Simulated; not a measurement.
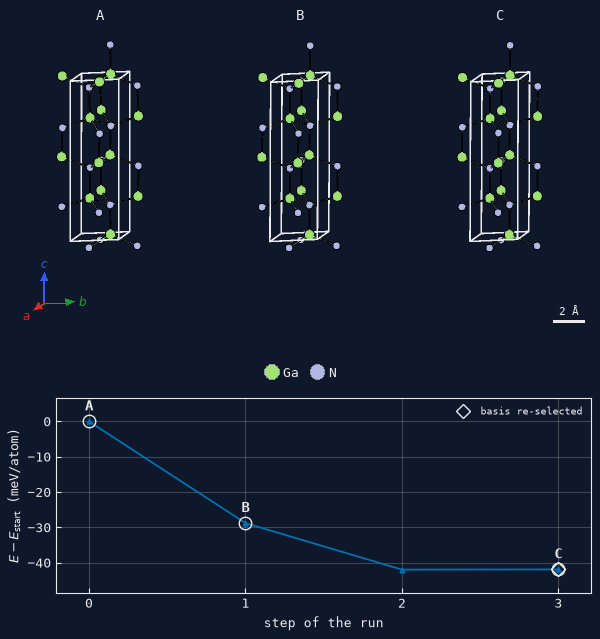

Frames of a relaxation of crystalline GaN (set up in P1) (coarse preliminary run), marked on the history of the run. A ball-and-stick model of the cell of the calculation, seen slightly off an axis.

All numbers below come from an electronic-structure code, DFT PBE, scalar-relativistic, plane waves, PAW. Settings: plane-wave cutoff 420 eV; k-point mesh 6 × 6 × 2; occupations gaussian; smearing width 0.1 eV; no spin polarisation; cell and atoms relaxed; force threshold 0.025 eV/Å; at most 60 steps.

**What happens along the run?**

The energy falls by 41.9 meV per atom in 2 accepted moves (3 points after the start). Largest force component: 1.2 eV/Å at the start, 0.016 eV/Å at the end. Pressure: −0.24 GPa at the start and −0.13 GPa at the end. The SCF was repeated once at an unchanged geometry on a basis and grid sized afresh for the cell, which shifted the energy by 0.1 meV per atom at most. An N atom moves most relative to the cell: 0.11 Å roughly along [−3 −2 1]. Largest moves by element: N 0.11 Å, Ga 0.07 Å. Cell: a 3.154 → 3.217 Å (+2.0 %), b 3.258 → 3.219 Å (−1.2 %), c 10.536 → 10.490 Å (−0.4 %), α 90.3° → 90.0°, β 90.2° → 90.0°, γ 119.0° → 120.0°. Volume −0.6 %. Near-neighbour distances that change, for instance: Ga–N 2.124 → 1.968 Å, Ga–N 1.885 → 1.967 Å, Ga–N 2.047 → 1.968 Å, Ga–N 1.917 → 1.974 Å. Among the angles between lasting bonds that change: N–Ga–N 102.4° → 109.7°, Ga–N–Ga 102.4° → 109.7°, N–Ga–N 103.2° → 109.7°. The space group (tolerance 0.01 Å) goes from P1 (No. 1) to P6_3mc (No. 186). The run took 55 s on 1 thread of Intel(R) Xeon(R) Platinum 8259CL CPU @ 2.50GHz (Skylake/Cascade Lake) (shared host), peak memory 0.44 GiB. Energy changes below include the shifts from bases selected anew. From step 0 to 1: an N atom moves most (0.07 Å), volume −0.3 %, energy −28.8 meV per atom. From step 1 to 3: an N atom moves most (0.05 Å), volume −0.4 %, energy −13.1 meV per atom.

```csv
step,"E − E(0), meV/atom","largest force component, eV/Å","pressure, GPa","volume, Å³/atom",note
0,0.00,1.2274,-0.24,11.838,
1,-28.76,0.7808,-0.30,11.807,
2,-41.93,0.0163,-0.13,11.765,
3,-41.86,0.0159,-0.13,11.765,"same geometry, new basis"
```
